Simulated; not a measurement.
A periodic structure is given below.

```yaml
crystal:
  lattice:
    - [4.11204, 0.00000, 0.00000]
    - [0.00000, 4.11204, 0.00000]
    - [0.00000, 0.00000, 4.11204]
  atoms:
    - { symbol: Ti, position: [0.00000, 0.00000, 0.00000] }
    - { symbol: Ti, position: [0.00000, 0.50000, 0.50000] }
    - { symbol: Ti, position: [0.50000, 0.00000, 0.50000] }
    - { symbol: Ti, position: [0.50000, 0.50000, 0.00000] }
```

Describe what this structure looks like.

Answer. The element is titanium. The space group is Fm-3m (No. 225); the lattice is face-centred cubic. It adopts the structure known as face-centred cubic (Cu type). The cell holds four atoms. Around each Ti lie twelve Ti in a cuboctahedral arrangement at 2.91 Å. The bonds build a three-dimensional framework.

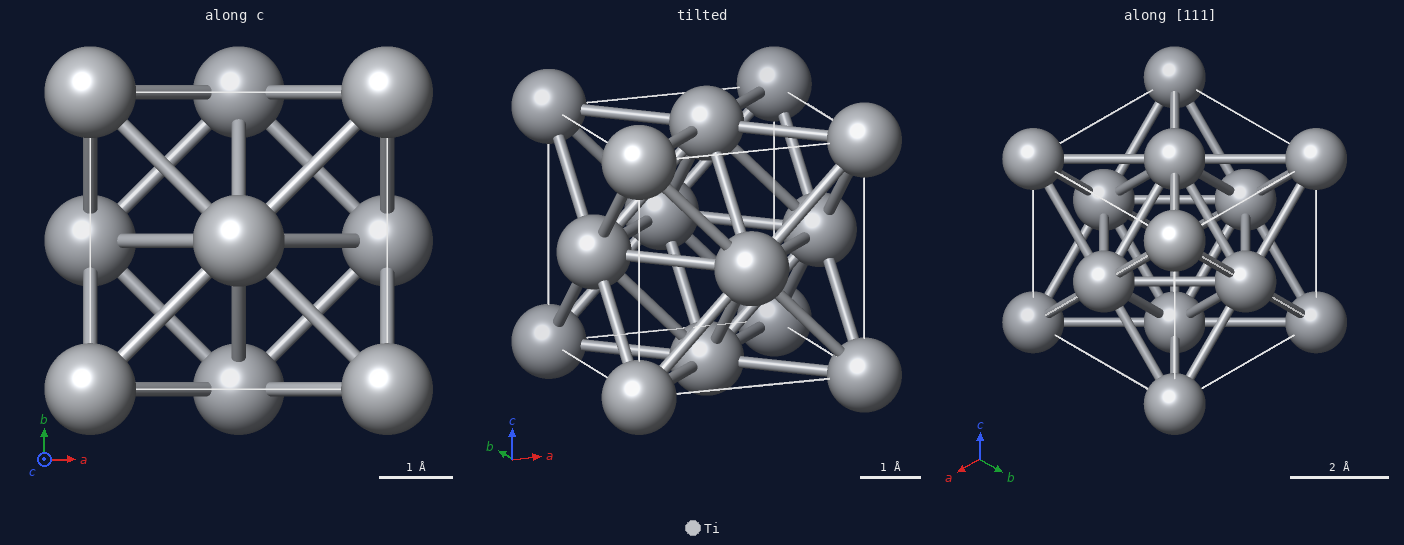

Crystal structure, ball-and-stick style, seen along the c axis, slightly off an axis and along [111]. The lines enclose the conventional unit cell; boundary atoms appear with their images.

Provenance: a structure based on an entry of the Crystallography Open Database. Earlier steps of the study, as a rule a relaxation of our own, may have changed the cell and positions, so they can lie some per cent off the listed ones. The program was used for an electronic-structure calculation on it.

Timing: the PBE single point behind this took 5.3 s (wall time) on one thread of Arm Neoverse V1, with a peak memory of 0.37 GiB. Command: `dft run input.yaml --threads 1 --pin off --max-ram 2560MiB --backend cpu --events-out ev --progress --plain --runs-dir out`. The host was shared, so the time is rough. The program was a development build.
